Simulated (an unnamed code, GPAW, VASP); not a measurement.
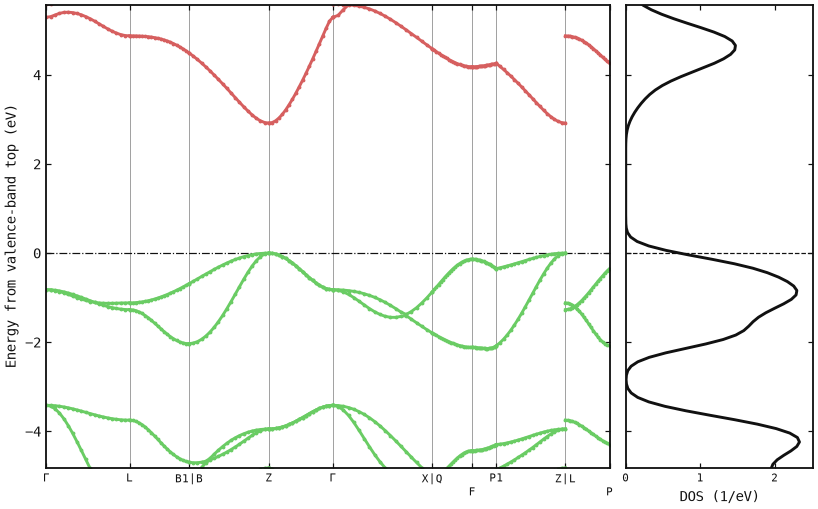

Band structure and density of states. Energies are counted from the top of the valence band. The DOS curve is built from the levels of the k mesh with Gaussians 0.55 eV wide, which also blur the band edges; ripples of that width can come from the mesh.

Question: Which of these calculations gave it?
A. fcc Au, space group Fm-3m, 1 atom in the primitive cell (cubic a = 4.070 Å); TPSS+SOC
B. Cd, space group P6_3/mmc (No. 194), 4 atoms in the cell (a = 3.093 Å, c = 10.431 Å (hexagonal axes)); PBEsol
C. MgO2, space group R-3m (No. 166), 3 atoms in the primitive cell (a = 3.210 Å, c = 10.482 Å (hexagonal axes)); r2SCAN

Answer: C. The bands leave a gap. The gap along this path is 2.92 eV and direct: both edges lie at Z. Two bands meet at the valence-band top at Z: it is doubly degenerate (spin aside). The top valence band spans 1.4 eV and the lowest conduction band 2.7 eV. A rhombohedral lattice: the path Γ–L–B1|B–Z–Γ–X|Q–F–P1–Z|L–P runs through the special points of its Brillouin zone.

VASP 6.6.1; r2SCAN, VASP PAW PBE potentials, release 64 (Mg, O), no spin polarisation, no spin-orbit coupling, 10×10×10 k mesh, 520 eV cutoff.

The PAW data sets were made with another functional. LDA, GGA and most meta-GGA functionals understate gaps. The cell is at −6 GPa in this functional. The cell comes from a database of computed structures, and whether it is the stable form of this composition wasn't checked. In reduced coordinates of the cell that was run, L is (0.5, 0, 0), B1 is (0.5, 0.214, −0.214), B is (0.786, 0.5, 0.214), Z is (0.5, 0.5, 0.5), X is (0.357, 0, −0.357), Q is (0.643, 0.357, 0), F is (0.5, 0.5, 0), P1 is (0.643, 0.643, 0.214) and P is (0.786, 0.357, 0.357).

How long it took:

- VASP: 234 s of wall time on 1 core of an Intel Xeon 6975P-C (Granite Rapids), started by `mpirun -np 1 vasp_std > vasp.out`.

The time is that of one run on a host shared with other jobs, which can slow it.
